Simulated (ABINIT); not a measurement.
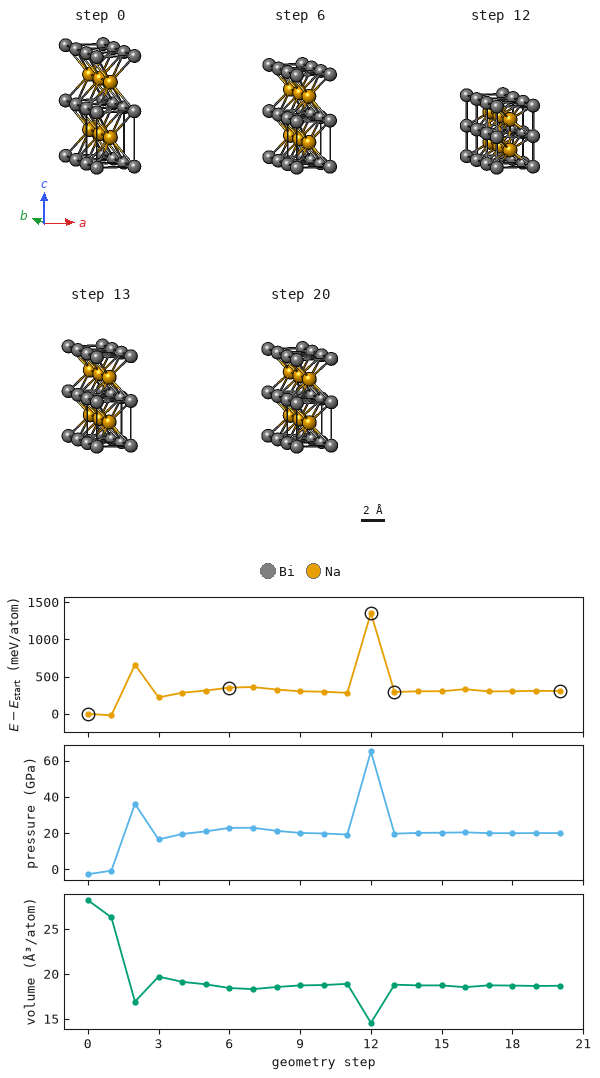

Frames of a relaxation of solid NaBi (set up in P4/mmm), marked on the history of the run. Style: ball-and-stick. Shown: the cell of the calculation, repeated 1 × 3 × 2 with one cell outlined, slightly off an axis.

The run lets cell and atoms move.

All numbers below come from Kohn-Sham DFT of a periodic cell, LDA, HGH LDA in ABINIT 10.8.3.

Input file:
```
# Pseudopotentials
pp_dirpath "./"
pseudos "Bi.hgh, Na.hgh"

# Structure
acell 3.40520362 3.40520362 4.86713862 Angstrom
rprim
     1.0000000000     0.0000000000     0.0000000000
     0.0000000000     1.0000000000     0.0000000000
     0.0000000000     0.0000000000     1.0000000000
ntypat 2
znucl 83 11
natom 2
typat 1 2
xred
     0.0000000000     0.0000000000     0.0000000000
     0.5000000000     0.5000000000     0.5000000000
chkprim 0
chksymtnons 0
tolsym 1.0e-6

# Plane-wave basis
ecut 435.382180 eV

# k points
kptopt 1
ngkpt 8 8 6
nshiftk 1
shiftk 0.0 0.0 0.0

# Exchange and correlation
ixc 7

# Bands and occupations
nband 7
occopt 3
tsmear 0.00183747

# SCF cycle
nstep 100
tolvrs 1.0e-10

# Output
iomode 3
prtwf 0
prtden 0
prteig 0
prtebands 0
enunit 2

# Relaxation
ionmov 2
ntime 60
tolmxf 0.0002
optcell 2
dilatmx 1.08
ecutsm 0.5
strtarget 3*-6.797862e-04 3*0.0
```

Command:
```bash
abinit run.abi > log 2>&1
```

Q: Describe the path.

A: Over 20 geometry steps the energy rises by 306 meV per atom. With the target pressure of 20 GPa, the enthalpy E + pV changes by −884 meV per atom. All forces vanish by symmetry, so only the cell relaxes. The pressure goes from −2.68 to 19.99 GPa. No atom moves by more than 0.005 Å relative to the cell. The volume changes by −33.8 %, with a = b 3.405 → 3.128 Å (−8.1 %), c 4.867 → 3.819 Å (−21.5 %). Among the contacts that change: Bi–Na 3.423 → 2.922 Å, Bi–Bi 3.405 → 3.128 Å, Na–Na 3.405 → 3.128 Å. The space group stays P4/mmm (No. 123). From step 0 to 6: volume −34.7 %, energy +352 meV per atom. From step 6 to 12: volume −21.0 %, energy +1001 meV per atom. From step 12 to 13: volume +29.2 %, energy −1061 meV per atom. From step 13 to 20: volume −0.6 %, energy +12.8 meV per atom.

The LDA cell relaxation behind this (2 atoms in its input) took 3.3 min of wall time on one thread of Arm Neoverse V1. The host was shared with other jobs.
